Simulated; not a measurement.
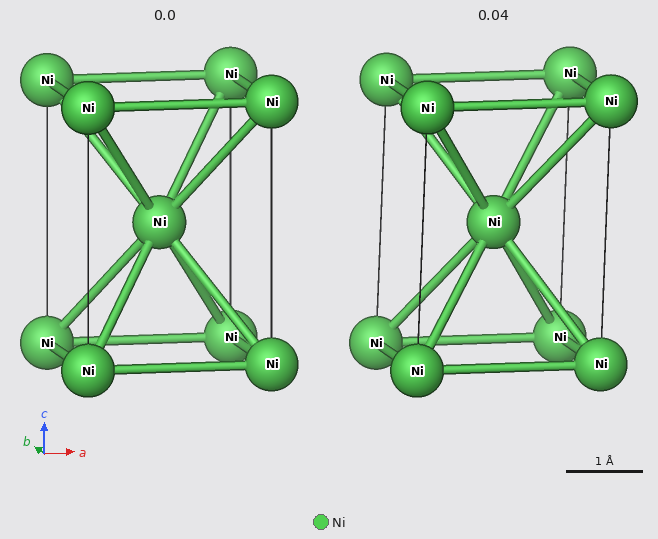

Crystalline Ni (set up in Fm-3m), under shear of c along a (cell held, atoms fixed by symmetry), with energies (extrapolated to zero smearing) counted from the relaxed crystal, which is the row at zero; the cubic crystal is set up in a tetragonal cell with a = a(cubic)/√2 and c = a(cubic). The picture shows the first and the last member. Style: ball-and-stick. Shown: the cell of the calculation, slightly off an axis.

Computed with an electronic-structure code: DFT PBE, scalar-relativistic, plane waves, PAW. Settings: plane-wave cutoff 420 eV; k-point mesh 20 × 20 × 14; occupations gaussian; smearing width 0.1 eV; collinear spin.

```json
{"strain": "0.0", "energy (meV/atom)": "0.00", "a (Å)": "2.488", "c (Å)": "3.519"}
{"strain": "0.01", "energy (meV/atom)": "?", "a (Å)": "?", "c (Å)": "?"}
{"strain": "0.02", "energy (meV/atom)": "1.81", "a (Å)": "2.488", "c (Å)": "3.519"}
{"strain": "0.03", "energy (meV/atom)": "4.06", "a (Å)": "2.488", "c (Å)": "3.520"}
{"strain": "0.04", "energy (meV/atom)": "7.21", "a (Å)": "2.488", "c (Å)": "3.521"}
```

Estimate the missing row from the others, and compare with the calculation.

A parabola through three neighbouring rows (0.0, 0.02, 0.03) gives, with Lagrange weights, (0.3333)(0.00) + (1.0000)(1.81) + (−0.3333)(4.06) = 0.46 meV/atom. The calculation gives 0.45 meV/atom (a = 2.488 Å, c = 3.519 Å). The estimate is 0.01 meV/atom too high. From the first member to the last: Ni–Ni 2.488 → 2.524 Å, Ni–Ni 2.488 → 2.454 Å.

The whole series:

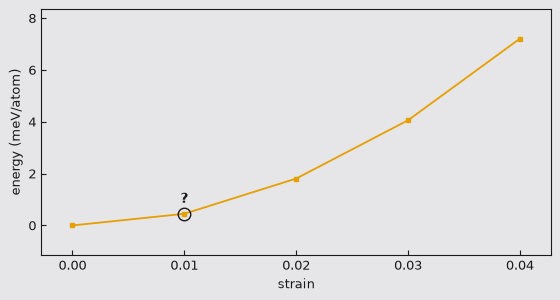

The cells carry a magnetic moment (1.4 to 1.4 μB per cell, summed over the sites, first to last member); only the order that this cell allows was tried.

Timing: 5 of the runs behind this (PBE single point; inputs of 2 atoms) took 33 s to 3.4 min of wall time each (median 2.9 min), on one thread of AMD EPYC 7R43 (Zen 3) or Intel Xeon Platinum 8375C (Ice Lake). Launch command: `dft run input.yaml --threads 1 --pin off --max-ram 2560MiB --backend cpu --events-out ev --progress --plain --runs-dir out`. The hosts were shared, and the program was a development build.
